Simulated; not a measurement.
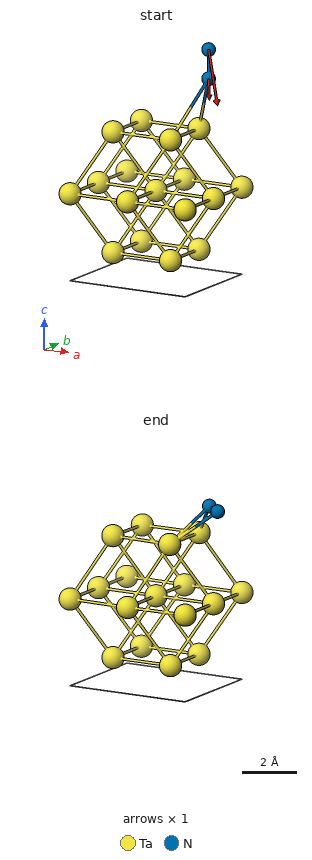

The structure of a slab of composition Ta6N (cut from the Im-3m phase) before (top) and after (bottom) a constrained relaxation, at one scale. The red arrows give the displacements, at their true length.

Style: ball-and-stick. Shown: the cell of the calculation, outlined in the plane, without the vacuum, slightly off an axis.

Case: N2 put at a hollow Ta-Ta-Ta site. The slab is the (1 1 0) face of Ta with N2 on it. 4 atoms are held fixed.

All numbers below come from DFT PBE+D3(BJ), scalar-relativistic, plane waves, PAW. Settings: plane-wave cutoff 420 eV; k-point mesh 6 × 6 × 1; occupations gaussian; smearing width 0.1 eV; no spin polarisation; dipole correction; atoms relaxed in a fixed cell; force threshold 0.03 eV/Å; at most 70 steps.

### Describe what moved and what it gained.

The energy falls by 3.174 eV per cell of the calculation in 15 geometry steps. Largest force component left free by the constraints: 3.5 eV/Å at the start, 0.016 eV/Å at the end. The atom that moves furthest is an N atom (2.40 Å at 37° to the normal (−c side)). Largest moves by element: N 2.40 Å, Ta 0.05 Å. The cell doesn't change. Among the contacts that change: N–Ta 4.468 → 2.058 Å, N–Ta 3.697 → 2.211 Å, N–Ta 2.791 → 2.211 Å, N–Ta 2.625 → 2.057 Å. New near contacts form, among them: N–Ta (3.70 → 2.21 Å), N–Ta (4.47 → 2.06 Å). Bond angles that change, for instance: Ta–N–N 139.4° → 72.5°, Ta–N–Ta 72.1° → 98.6°, Ta–N–Ta 63.3° → 83.4°.

Limits of the set-up: the periodic images lie only 5.7 Å apart, so the values are limited by the cell's size.

The PBE+D3(BJ) relaxation behind this (14 atoms in its input) took 10 min of wall time on 4 threads of Intel Xeon Platinum 8259CL (Skylake/Cascade Lake), with a peak memory of 2.1 GiB. Launch command: `dft run input.yaml --threads 4 --pin off --max-ram 10240MiB --backend cpu --events-out ev --progress --plain --runs-dir out`. The host was shared with other jobs. The program was a development build.
